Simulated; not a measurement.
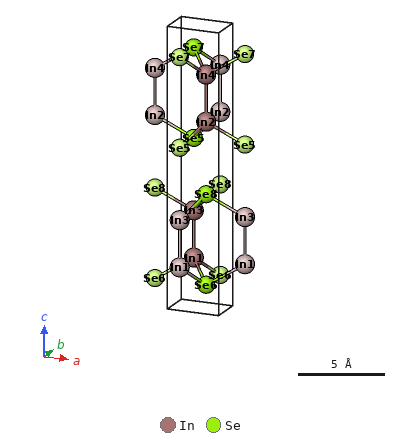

Fig. 1: The input geometry of run 1 (ball-and-stick view of the cell of the calculation, seen slightly off an axis; neighbours outside the cell are drawn fainter; atoms are numbered from 1 in the order of the input). An atom can appear more than once, as a periodic image. Near neighbours in the periodic cell (some may lie outside the picture): In has 1 In at 2.79 Å and 3 Se at 2.66 Å; Se has 3 In at 2.66 Å.

# Mending a single-point calculation on InSe

System: InSe (P6₃/mmc, 8 atoms in the cell).
Method of run 1: DFT, gga, dispersion d3bj, plane waves, PAW.

The structure derives from an entry of the Crystallography Open Database. Text and figures count atoms from 1; the logs count them from 0 in places.

Input file, run 1:
```yaml
crystal:
  lattice:
    - [4.0317714842, 0.0, 0.0]
    - [-2.0158857421, 3.4916165276, 0.0]
    - [0.0, 0.0, 16.7623716544]
  atoms:
    - { symbol: In, position: [0.3333333333, 0.6666666667, 0.1666581945] }
    - { symbol: In, position: [0.6666666667, 0.3333333333, 0.6666581945] }
    - { symbol: In, position: [0.3333333333, 0.6666666667, 0.3333418055] }
    - { symbol: In, position: [0.6666666667, 0.3333333333, 0.8333418055] }
    - { symbol: Se, position: [0.3333333333, 0.6666666667, 0.5898711336] }
    - { symbol: Se, position: [0.6666666667, 0.3333333333, 0.0898711336] }
    - { symbol: Se, position: [0.3333333333, 0.6666666667, 0.9101288664] }
    - { symbol: Se, position: [0.6666666667, 0.3333333333, 0.4101288664] }
basis:
  ecutwfc: 420
kpoints:
  mp_grid: { grid: [12, 12, 2] }
hamiltonian:
  xc: gga
  dispersion: d3bj
scf:
  occupations: { method: gaussian, width: 0.03 }
  max_iter: 60
output:
  forces: true
  eigenvalues: true
  stress: true
```

Command:
```bash
dft run input.yaml --threads 2 --pin off --max-ram 5120MiB --backend cpu --events-out ev --progress --plain --runs-dir out
```

Hardware: 2 threads of Intel Xeon (Sapphire Rapids), 16 GiB of memory available, shared host.

Output (run 1):
```
Error: YAML parse error: error: line 20 column 7: hamiltonian.xc: unknown variant `gga`, expected one of `lda`, `lda-pw`, `pw92`, `pbe`, `pbesol`, `rpbe`, `revpbe`, `blyp`, `pbe0`, `revpbe0`, `b3lyp`, `b3lyp5`, `hse06`, `wpbeh`, `hiss`, `lc_wpbe`, `cam_b3lyp`, `hf`, `r2scan`, `r2scanh`, `r2scan0`, `r2scan50`
  --> <input>:20:7
   |
18 |   mp_grid: { grid: [12, 12, 2] }
19 | hamiltonian:
20 |   xc: gga
   |       ^ hamiltonian.xc: unknown variant `gga`, expected one of `lda`, `lda-pw`, `pw92`, `pbe`, `pbesol`, `rpbe`, `revpbe`, `blyp`, `pbe0`, `revpbe0`, `b3lyp`, `b3lyp5`, `hse06`, `wpbeh`, `hiss`, `lc_wpbe`, `cam_b3lyp`, `hf`, `r2scan`, `r2scanh`, `r2scan0`, `r2scan50`
21 |   dispersion: d3bj
22 | scf:
   |
```

**Diagnose this run and give a change of the input that cures it.**

The input was spoiled on purpose: an unknown functional (`hamiltonian.xc`). The program refused the input: “YAML parse error: error: line 20 column 7: hamiltonian.xc: unknown variant `gga`, expected one of `lda`, `lda-pw`, `pw92`, `pbe`, `pbesol`, `rpbe`, `revpbe`, `blyp`, `pbe0`, `revpbe0`, `b3lyp`, `b3lyp5`, `hse06`, `wpbeh`, `hiss`, `lc_wpbe`, `cam_b3lyp`, `hf`, `r2scan`, `r2scanh`, `r2scan0`, `r2scan50` --> …”

A run of the same system that converges differs from this input as follows (lines with − go, lines with + come):
```diff
-  xc: gga
+  xc: pbe
-  max_iter: 60
```

Output, shortened to warnings, some set-up lines, iterations and results (run 2):
```
Basis set: ecut = 420 eV, 4629 PW (Γ), exchange–correlation on 54×54×240 points (8 copies of the dense FFT grid, shifted against one another)
Symmetry: 24 space group operations
k-points: 38 of 288
Initial density: superposition of atomic densities (neutral atoms: chi_scale 0, normalization atom), corrected by the library's trained network
[...]
SCF iter   1: F=—  HF=-44274.156994 eV  |F-HF|=—  |Δ(HF+E_count)|=         —  Δρ=1.54e-3  dr2=1.46e-2  ethr=1.77e-3  ⟨swp⟩=6.2  Hψ=10267  notcnv=0  defer=2
SCF iter   2: F=—  HF=-44274.151940 eV  |F-HF|=—  |Δ(HF+E_count)|=   5.05e-3  Δρ=6.51e-4  dr2=9.09e-4  ethr=1.26e-5  ⟨swp⟩=2.0  Hψ=4673  notcnv=0  defer=287
SCF iter   3: F=—  HF=-44274.152115 eV  |F-HF|=—  |Δ(HF+E_count)|=   1.75e-4  Δρ=3.35e-4  dr2=2.49e-4  ethr=7.84e-7  ⟨swp⟩=3.0  Hψ=4577  notcnv=0  defer=173
SCF iter   4: F=—  HF=-44274.152297 eV  |F-HF|=—  |Δ(HF+E_count)|=   1.82e-4  Δρ=6.71e-5  dr2=1.04e-5  ethr=2.14e-7  ⟨swp⟩=2.0  Hψ=3057  notcnv=0  defer=173
SCF iter   5: F=—  HF=-44274.152371 eV  |F-HF|=—  |Δ(HF+E_count)|=   7.46e-5  Δρ=1.97e-5  dr2=1.63e-6  ethr=8.96e-9  ⟨swp⟩=2.0  Hψ=4577  notcnv=0  defer=173
SCF iter   6: F=—  HF=-44274.152372 eV  |F-HF|=—  |Δ(HF+E_count)|=   1.27e-6  Δρ=7.98e-6  dr2=1.88e-7  ethr=1.40e-9  ⟨swp⟩=2.0  Hψ=4577  notcnv=0  defer=173
SCF iter   7: F=-44274.152373 eV  HF=-44274.152373 eV  |F-HF|=9.20e-9  |Δ(HF+E_count)|=   2.98e-7  Δρ=1.75e-6  dr2=6.51e-9  ethr=8.62e-11  ⟨swp⟩=8.3  Hψ=9281  notcnv=0
SCF 1 converged in 7 iterations: F = -44274.152373 eV  dr2 = 6.51e-9
SCF converged after 7 iterations
Free energy (F): -44274.152373 eV
Harris-Foulkes:  -44274.152373 eV  (|F-HF|=9.20e-9)
Internal energy: -44274.152373 eV  (E = F + TS)
E sigma→0 (E₀):  -44274.152373 eV
Fermi energy:    7.346217 eV
--- Per-component energies (eV) ---
  E_band       = -1835.084409
  E_kinetic    = 1444.749527
  E_local      = -15827.376390  (includes V_loc(G=0)·N_el)
  E_nonlocal   = -914.117289
  E_hartree    = 7294.416492
  E_xc         = -1277.247375
  E_vxc        = -788.725236  (∫ρ·V_xc dr)
  E_paw        = -24265.394454  (= ΣΔE_a)
  E_vpaw       = -338.444590  (= ΣTr[D̂ρ^β])
  E_aug_tail   = -0.002316  (compensation charges beyond the density's cutoff)
  E_ewald      = -10726.805390
  E_disp       = -2.375178  (pairwise vdW)
  E_smearing   = -0.000000  (= −TS)
  E_closure    = 0.000000  (closes the sum)
  Σ components = -44274.152373   (vs F -44274.152373, Δ=0.00e0)
--- Forces (eV/Å), atoms counted from 1 ---
  atom   1  In     0.00000000    -0.00000000     0.00192805
  atom   2  In     0.00000000     0.00000000     0.00192805
  atom   3  In     0.00000000    -0.00000000    -0.00192805
  atom   4  In    -0.00000000     0.00000000    -0.00192805
  atom   5  Se     0.00000000    -0.00000000     0.00158401
  atom   6  Se     0.00000000     0.00000000     0.00158401
  atom   7  Se    -0.00000000    -0.00000000    -0.00158401
  atom   8  Se     0.00000000     0.00000000    -0.00158401
  max |Σ_I F_I| component: 4.63e-18 eV/Å
--- Stress (GPa, compression-positive) ---
        0.000724       0.000000       0.000000
        0.000000       0.000724       0.000000
        0.000000       0.000000      -0.004210
  P = ⅓ Tr σ = -0.0009 GPa (-0.009 kbar)
```

The two runs side by side:

```tsv
quantity	run 1	run 2
outcome	refused	converged
free energy per atom (eV)	–	−5534.2690
gap on the mesh (eV)	–	0.37
pressure (GPa)	–	0.00
volume per atom (Å³)	–	29.50
largest force (eV/Å)	–	0.002
SCF iterations	–	7
irreducible k-points	–	38
plane waves at Γ	–	4629
```
